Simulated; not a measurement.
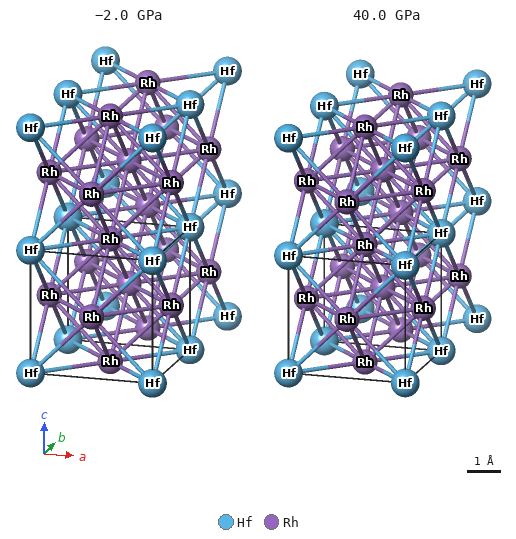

Solid HfRh$_{3}$ (set up in Pm-3m), relaxed (cell and atoms) at several target pressures. The picture shows the first and the last member. A ball-and-stick model of the cell of the calculation, repeated 1 × 2 × 2 with one cell outlined, seen slightly off an axis.

Computed with an electronic-structure code: DFT PBEsol, scalar-relativistic, plane waves, PAW. (plane-wave cutoff 420 eV; k-point mesh 12 × 12 × 12; occupations gaussian; smearing width 0.1 eV; no spin polarisation; cell and atoms relaxed; force threshold 0.008 eV/Å)

```tsv
pressure (GPa)	volume (Å³/atom)	a (Å)
−2.0	14.897	3.906
0.0	14.769	3.895
2.0	14.656	3.885
5.0	14.481	3.869
10.0	?	?
20.0	13.782	3.806
40.0	13.071	3.739
```

Q: Estimate the missing row from the others, and compare with the calculation.

A: Murnaghan's form V = V₀(1 + B′P/B₀)^(−1/B′), with V₀ = 14.769 Å³ from the row at zero pressure, fits the other rows with B₀ = 246 GPa and B′ = 4.52 (largest miss 0.005 Å³). At 10.0 GPa it gives 14.769 × (1 + 4.52 × 10.0/246)^(−1/4.52) = 14.228 Å³ per atom. The calculation gives 14.229 Å³/atom (a = 3.847 Å). The estimate is 0.001 Å³/atom too low. From the first member to the last: Hf–Rh 2.762 → 2.644 Å, Rh–Rh 2.762 → 2.644 Å.

The whole series:

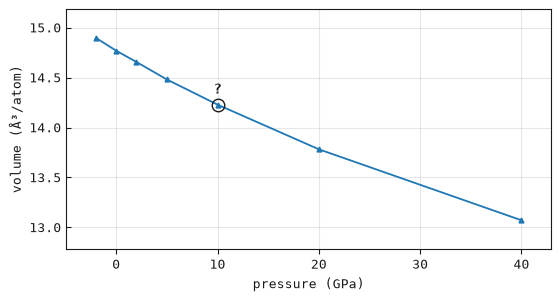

Each member starts from this one structure; whether another phase lies lower wasn't checked.

Timing: 7 of the runs behind this (inputs of 4 atoms) needed 21 to 58 s of wall time each (median 38 s), on one thread of AMD EPYC 7R32 (Zen 2) or Arm Neoverse V2. Of these: PBEsol cell relaxation, 58 s. Launch command: `dft run input.yaml --threads 1 --pin off --max-ram 2560MiB --backend cpu --events-out ev --progress --plain --runs-dir out`. The hosts were shared, so the times are rough. The program was a development build.
